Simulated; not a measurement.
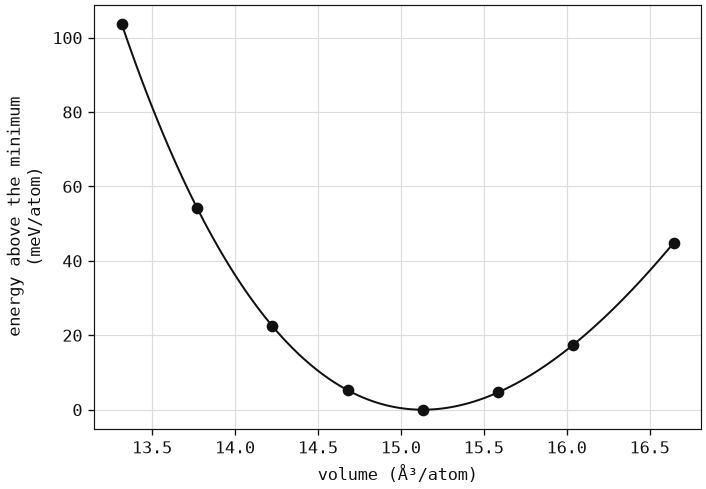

The figure shows the energy above the minimum against volume for ZnAg, space group Pm-3m (No. 221).

Structure:
```
Zn Ag
1.0
     3.11638    0.00000    0.00000
     0.00000    3.11638    0.00000
     0.00000    0.00000    3.11638
Zn Ag
1 1
Direct
  0.50000 0.50000 0.50000
  0.00000 0.00000 0.00000
```

Method: third-order Birch-Murnaghan fit to density functional energies at scaled volumes of the given relaxed cell, shape and atoms relaxed at each volume (as far as symmetry leaves them free); energies count from the fitted minimum; plane waves with PAW datasets, Γ-centred k mesh. Level: PBEsol, no spin polarisation.

```tsv
setting	value
wave cutoff	420 eV
k mesh	14×14×14
occupations	Gaussian
smearing width	0.1 eV
```

From this curve and the settings, what does the calculation give for the pressure at the same points?

The pressure falls from 20.93 GPa at volume 13.317 Å³/atom to −8.52 GPa at 16.646 Å³/atom, and changes sign near 15.13 Å³/atom.

```
volume (Å³/atom)  pressure (GPa)
          13.317           20.93
          13.771           14.13
          14.225            8.51
          14.679            3.85
          15.133            0.01
          15.587           -3.17
          16.041           -5.77
          16.646           -8.52
```

Wall time of the runs with 2 atoms in the input, where recorded: PBEsol single point (7 runs), 3.3 to 5.1 s each; PBEsol cell relaxation, 23 s. They ran on one thread of Arm Neoverse V1. This isn't a like-for-like benchmark. The hosts were shared with other jobs. The program was a development build.
